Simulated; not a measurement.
**Rb2MgF4: density, localisation and related maps**

Input

```
crystal:
  lattice:
    - [-2.0274943106, 2.0274943106, 6.8671211297]
    - [2.0274943106, -2.0274943106, 6.8671211297]
    - [2.0274943106, 2.0274943106, -6.8671211297]
  atoms:
    - { symbol: Rb, position: [0.6480974244, 0.6480974244, 0.0] }
    - { symbol: Rb, position: [0.3519025756, 0.3519025756, 0.0] }
    - { symbol: Mg, position: [0.0, 0.0, 0.0] }
    - { symbol: F, position: [0.0, 0.5, 0.5] }
    - { symbol: F, position: [0.5, 0.0, 0.5] }
    - { symbol: F, position: [0.8542771963, 0.8542771963, 0.0] }
    - { symbol: F, position: [0.1457228037, 0.1457228037, 0.0] }
kpoints:
  mp_grid: { grid: [8, 8, 8] }
hamiltonian:
  xc: r2scan
  dispersion: rvv10
scf:
  occupations: { method: fermi_dirac, width: 0.03 }
relax:
  f_tol: 0.01
  cell: {}
  max_steps: 120
output:
  write_density: true
  write_potential: true
  elf: true
  volumetric_format: npy
```

Launched as:

```sh
dft run input.yaml --threads 4 --pin off --max-ram 4608MiB --backend cpu --events-out ev --progress --plain --runs-dir out
```

Below, planes, directions and counts refer to the conventional cell (a = 4.03 Å, b = 4.03 Å, c = 13.68 Å, α = 90.00°, β = 90.00°, γ = 90.00°).

The fields are those of the run's last geometry, not of the input's.

Space group I4/mmm; a cell that goes back to a database of computed crystals (as listed there, or changed since), not necessarily the ambient phase; started from the database structure prototype, which need not be the ambient phase.

Theory: DFT, r2SCAN+rVV10, plane waves, PAW.

Core electrons are frozen (PAW), and the valence fields are smoothed inside the atomic spheres.

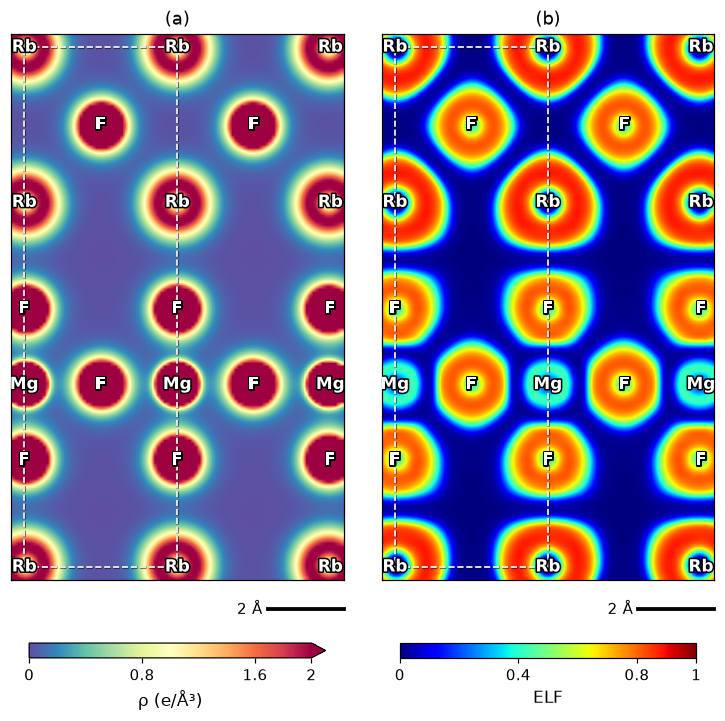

Figure 1. (a) valence electron density; (b) ELF on the (010) plane of the conventional cell.

**What does the map show?**

Atoms in the plane: Rb, Mg and F. Mg–F (2.01 Å): the density is about 0.32 e/Å³ at the midpoint; the ELF peaks at about 0.80 in the valence shell of F, 0.6 Å from its nucleus, and is about 0.20 at the midpoint; a largely ionic contact. Rb–F (2.81 Å): ρ at the midpoint is about 0.12 e/Å³; the ELF is about 0.05 at the midpoint; a closed-shell, largely ionic contact. Rb–F (2.87 Å): the density is about 0.11 e/Å³ at the midpoint; the ELF is about 0.05 at the midpoint; a largely ionic contact. Between the atoms the lowest density in this plane is 0.006 e/Å³. The features right at Rb lie inside the PAW spheres, where the map follows smoothed inner orbitals and isn't to be read closely.

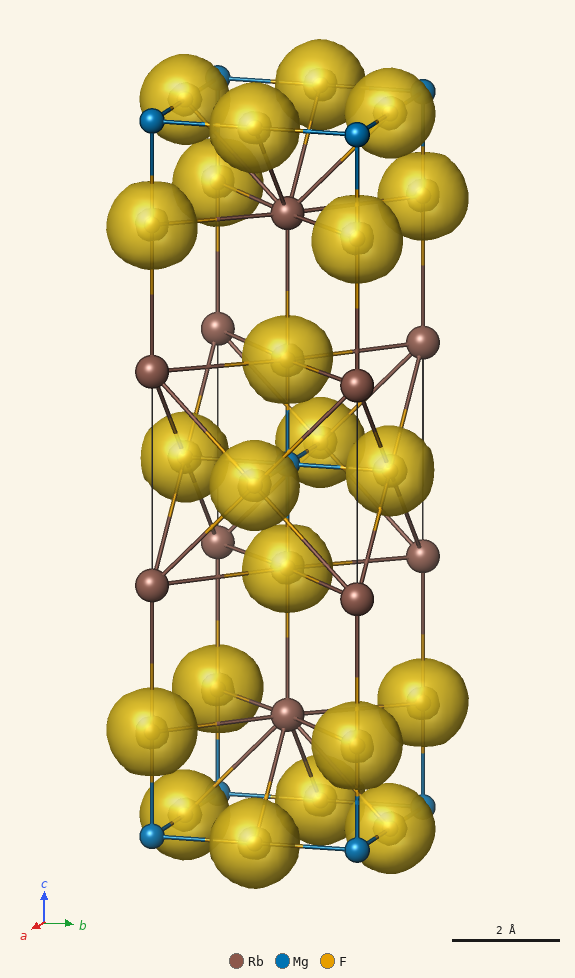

Figure 2. Isosurface of the ELF at 0.7 (yellow), seen slightly off an axis. Only the valence region is drawn (cores and ρ < 0.01 e/Å³ removed). Sticks mark near contacts.

**Describe the localisation domains.**

The ELF exceeds this value in eight regions wrapped around F (the valence shell of each), counted in one cell of 14 atoms. Regions shared between cells count once. Profiles from the grid: Mg–F (1.99 Å): the ELF peaks at about 0.80 in the valence shell of F, 0.7 Å from its nucleus, and is about 0.25 at the midpoint: an ionic contact with no shared pair.

**Does the calculation give a band gap?**

It is gapped, with a Kohn–Sham gap of 7.3 eV at the computed k-points, an upper bound to the gap of this method.

Timing: the r2SCAN+rVV10 relaxation behind this (7 atoms in its input) took 31 s of wall time on 4 threads of AMD EPYC 9R45 (Zen 5), with a peak memory of 1.2 GiB. The host was shared with other jobs. The program was a development build.
